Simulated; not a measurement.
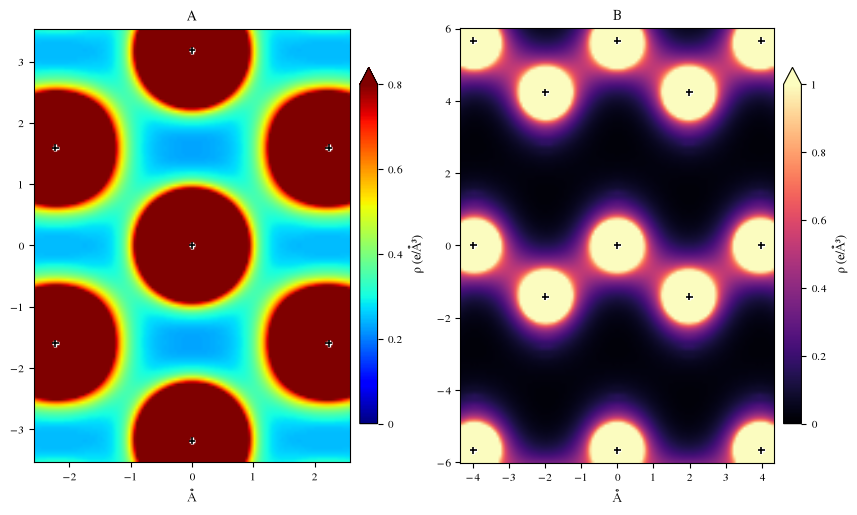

The valence electron density of 2 systems, each on a plane through atoms (crosses mark nuclei in the plane).

These are results of DFT r2SCAN, scalar-relativistic, plane waves, PAW, not measurements.

System 1: TaRu, the (010) plane of the conventional cell. Space group Cmmm; changed on purpose from its base cell (strain +0.0187 x Voigt [0, 0, 0, 0, 1, 0], atoms carried along); computed pressure about −8 GPa in this cell; computed without spin polarisation.

System 2: Ge, the (010) plane of the conventional cell. Space group Imma; changed on purpose from its base cell (strain +0.0075 x Voigt [0, 0, 0, 0, 0, 1], atoms carried along).

```
Ge
1.0
     2.81816   -2.81816    0.00000
     2.83938    2.83938    0.00000
     0.00000    0.00000    5.65754
Ge
4
Direct
  0.00000 0.25000 0.37500
  0.50000 0.75000 0.87500
  0.50000 0.25000 0.12500
  0.00000 0.75000 0.62500
```

> Match each panel to its system.

Panel A is system 1, TaRu: the plane holds Ta and Ru. Ta–Ru (2.74 Å): the density is about 0.35 e/Å³ at the midpoint. Panel B is system 2, Ge: the plane holds Ge. Ge–Ge (2.44 Å): the density is about 0.52 e/Å³ at the midpoint.

Timing: of two timed runs behind this (r2SCAN single point; inputs of 2 atoms), the shorter took 9.1 s of wall time and the longer 27 s, on one thread of Intel Xeon 6975P-C (Granite Rapids). The hosts were shared, so the times are rough. The program was a development build.
